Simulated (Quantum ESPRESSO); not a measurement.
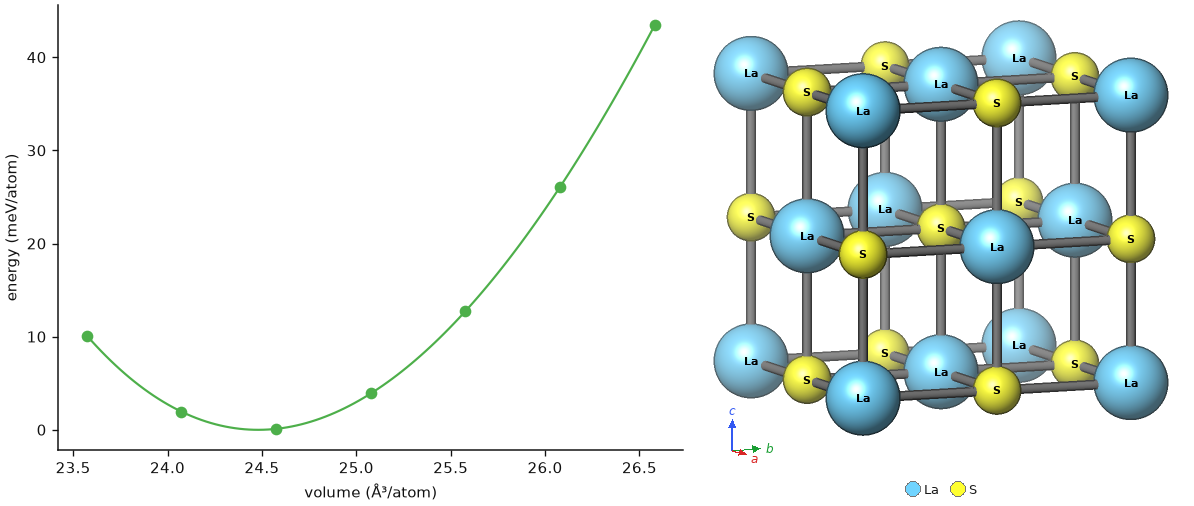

The plot gives the computed energy against volume for LaS, space group Fm-3m (No. 225). The conventional cell is drawn beside the plot.

Starting cell:
```
CELL_PARAMETERS angstrom
0.00000 2.92700 2.92700
2.92700 0.00000 2.92700
2.92700 2.92700 0.00000
ATOMIC_POSITIONS crystal
La 0.00000 0.00000 0.00000
S 0.50000 0.50000 0.50000
```

Calculation (Quantum ESPRESSO 7.5): plane-wave DFT, no spin polarisation; energies at scaled volumes of the given cell, shape and fractions fixed, counted from the fit's minimum, third-order Birch-Murnaghan fit. Level: PBEsol.

```json
{"setting": "k mesh", "value": "8×8×8"}
{"setting": "occupations", "value": "Fermi–Dirac"}
{"setting": "smearing width", "value": "0.05 eV"}
{"setting": "potentials", "value": "GBRV 1.5 PBEsol"}
{"setting": "wave cutoff", "value": "612.3 eV"}
{"setting": "density cutoff", "value": "4898 eV"}
```

This calculation gives: equilibrium volume 24.48 Å³/atom and bulk modulus 89.9 GPa.

Now La is replaced by Zr on all its sites, which gives ZrS in the same structure. The second calculation uses k mesh 9×9×9. What happens?

The equilibrium volume falls from 24.48 to 17.21 Å³/atom (−30 %) and the bulk modulus rises from 89.9 to 148.5 GPa (+65 %).

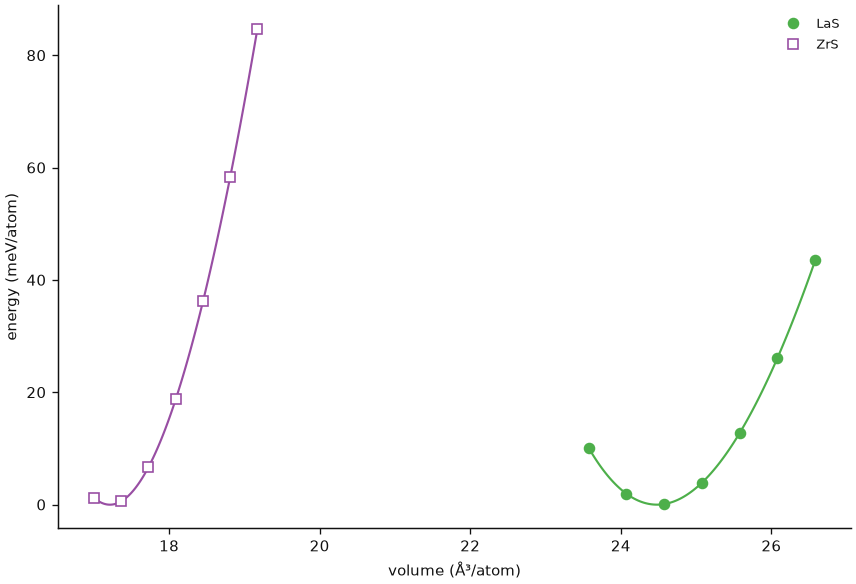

The two results together.

V0 and the bulk modulus come from third-order Birch–Murnaghan fits.

Cost: of two timed runs behind this (PBEsol equation of state; inputs of 2 atoms), the shorter took 56 s of wall time and the longer 3.4 min, on 2 MPI ranks of Arm Neoverse V2. Launch command: `OMP_NUM_THREADS=1 mpirun -n 2 pw.x -nk 2 -in pw.in > pw.out`. The hosts were shared with other jobs, which can slow a run.
